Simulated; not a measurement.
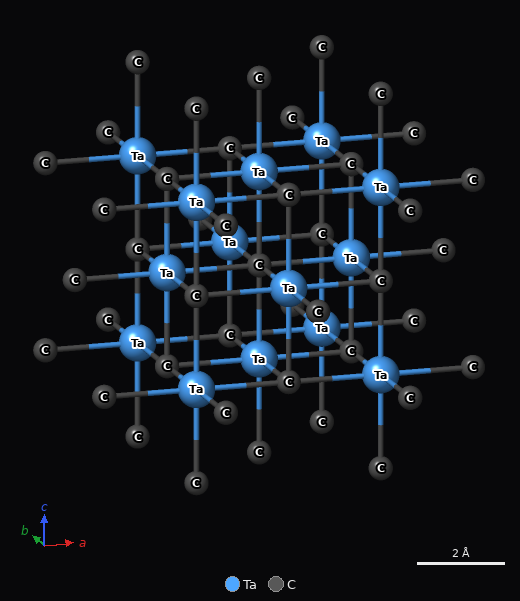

Reference structure: crystalline TaC (set up in Fm-3m). A ball-and-stick model of the conventional cell (4 times the calculation's cell), seen slightly off an axis. Lengths and directions refer to the drawn axes.

All numbers below come from an electronic-structure code, DFT, PBEsol, PAW with the program's default frozen-core files, scalar-relativistic. Settings: plane-wave cutoff 420 eV; k-point mesh 13 × 13 × 13; occupations fermi dirac; smearing width 0.08 eV; no spin polarisation.

Change: All lengths are scaled by +1.3 % (volume +4.0 %), the atoms keeping their fractional coordinates. No relaxation follows.

Predict the response.

The energy rises by 26.1 meV per atom. Pressure: −3.2 GPa before, −15.2 GPa after. All forces vanish by symmetry. Near-neighbour distances before and after: C–Ta 2.227 → 2.256 Å. The space group stays Fm-3m (No. 225).

Timing: of two timed runs behind this (inputs of 2 atoms), the shorter needed 4.2 s of wall time and the longer 4.4 s, on one thread of Arm Neoverse V2. The hosts were shared, so the times are rough. The program was a development build.
